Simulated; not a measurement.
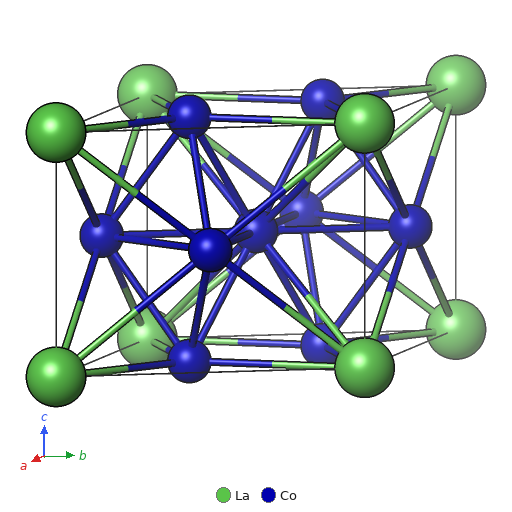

System: LaCo₅, space group P6/mmm (No. 191). The picture shows the conventional cell.

The given structure:
```
La Co
1.0
     5.10900    0.00000    0.00000
    -2.55450    4.42452    0.00000
     0.00000    0.00000    3.97000
La Co
1 5
Direct
  0.00000 0.00000 0.00000
  0.00000 0.50000 0.50000
  0.50000 0.50000 0.50000
  0.50000 0.00000 0.50000
  0.66667 0.33333 0.00000
  0.33333 0.66667 0.00000
```

How it was computed, with an electronic-structure code: plane-wave DFT, collinear spins; energies at scaled volumes of the given cell, shape and fractions fixed, counted from the fit's minimum, third-order Birch-Murnaghan fit. Level: PBE, collinear spin.

- k mesh: 6×6×7
- occupations: Fermi–Dirac
- smearing width: 0.05 eV
- potentials: built-in PAW
- wave cutoff: 420 eV
- density cutoff: 1680 eV

What does the calculation give for the energy and pressure against volume? The volume takes the values 14.06, 14.36, 14.66, 14.96, 15.26, 15.56, 15.85 Å³/atom.

A third-order Birch–Murnaghan fit gives V0 = 14.58 Å³/atom, B0 = 138 GPa and B′ = 4.4. The energy is 8.59 meV/atom at volume 14.06 Å³/atom and 40.96 meV/atom at 15.85 Å³/atom; the lowest computed point is at volume 14.66 Å³/atom (0.16 meV/atom). The pressure falls from 5.39 GPa at volume 14.06 Å³/atom to −9.53 GPa at 15.85 Å³/atom, and changes sign near 14.59 Å³/atom.

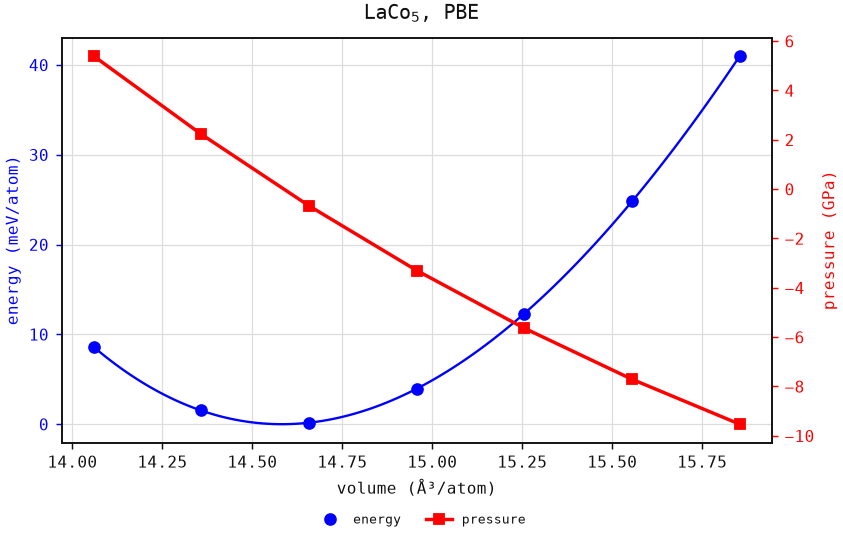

Limits of the calculation: the atomic fractions, and in a volume scan the shape, are frozen while scaling, which makes layered, chain and framework solids too stiff.

The PBE equation of state behind this (6 atoms in its input) needed 2.2 min of wall time on 2 threads of Arm Neoverse V2. The host was shared, and the program was a development build.
